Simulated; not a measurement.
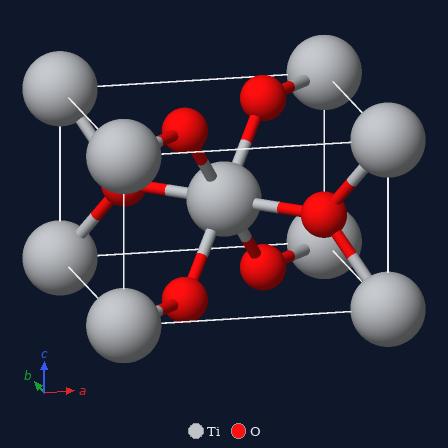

System: TiO₂, space group P4_2/mnm (No. 136). The picture shows the conventional cell.

The given structure:
```
Ti O
1.0
     4.59220    0.00000    0.00000
     0.00000    4.59220    0.00000
     0.00000    0.00000    2.95740
Ti O
2 4
Direct
  0.00000 0.00000 0.00000
  0.50000 0.50000 0.50000
  0.30496 0.30496 0.00000
  0.19504 0.80496 0.50000
  0.69504 0.69504 0.00000
  0.80496 0.19504 0.50000
```

How it was computed, with an electronic-structure code: volume and cell lengths of one structure relaxed by several density functionals; plane waves with PAW datasets, Γ-centred k mesh. All runs: no spin polarisation.

occupations Gaussian; smearing width 0.02 eV.

The space group named is that of the starting cell.

Describe the result: the volume by functional. The cases: PBE+D3(BJ); PBE; PBEsol.

PBEsol gives 10.326 Å³/atom, PBE+D3(BJ) 10.456 Å³/atom and PBE 10.650 Å³/atom. The gap on the k mesh, in eV, is 1.868 for PBE+D3(BJ), 1.860 for PBE and 1.869 for PBEsol.

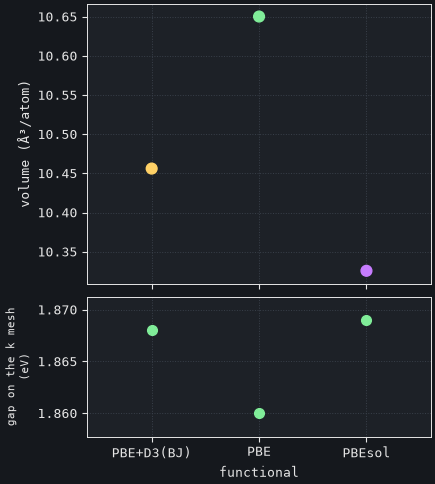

Wall-clock times with 6 atoms in the input, where recorded: PBEsol cell relaxation, 29 s on 2 threads of Arm Neoverse V1; PBE+D3(BJ) cell relaxation, 33 s on 2 threads of Arm Neoverse V1; PBE cell relaxation, 44 s on one thread of Arm Neoverse V2. Each time covers all that its run computed. The hosts were shared, and the program was a development build.
